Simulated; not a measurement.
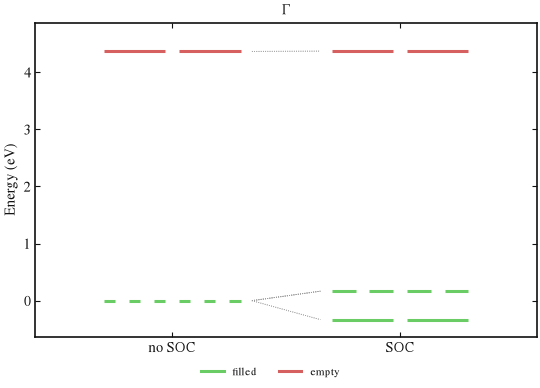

Levels at Γ, each bar one state with spin counted. Zero is the valence top without spin-orbit coupling, and the two sets are aligned on the mean of the six top valence states at Γ.

System: rocksalt RbBr, space group Fm-3m (No. 225), 2 atoms in the primitive cell; cubic a = 6.854 Å. Run without spin-orbit coupling: PBE, all-electron LAPW, 5×5×5 k mesh, Fermi-Dirac smearing of 0.05 eV. Run with it: PBE, all-electron LAPW, relativistic spinors, 5×5×5 k mesh, Fermi-Dirac smearing of 0.05 eV. Neither carries moments.

How does spin-orbit coupling split the valence top at Γ?

Answer. The threefold valence top at Γ (six states with spin) splits into a fourfold level on top and a twofold one 0.50 eV below it, the split-off level.

What happens to the direct gaps?

Answer. The vertical gap goes from 4.37 to 4.20 eV at Γ. A third of the splitting is 0.17 eV, which accounts for the change at Γ: the fourfold level rises by about that much.

And the smallest gap over all k points computed?

Answer. It narrows from 4.36 eV (valence top at Γ, conduction bottom at Γ) to 4.20 eV.

LDA, GGA and most meta-GGA functionals understate gaps.

Wall-clock times with 2 atoms in the input: PBE band structure, 4.5 s; PBE band structure with spin-orbit coupling, 26 s. They ran on one thread of Intel Xeon Platinum 8488C (Sapphire Rapids). Each time covers all that its run computed. The hosts were shared, and the program was a development build.
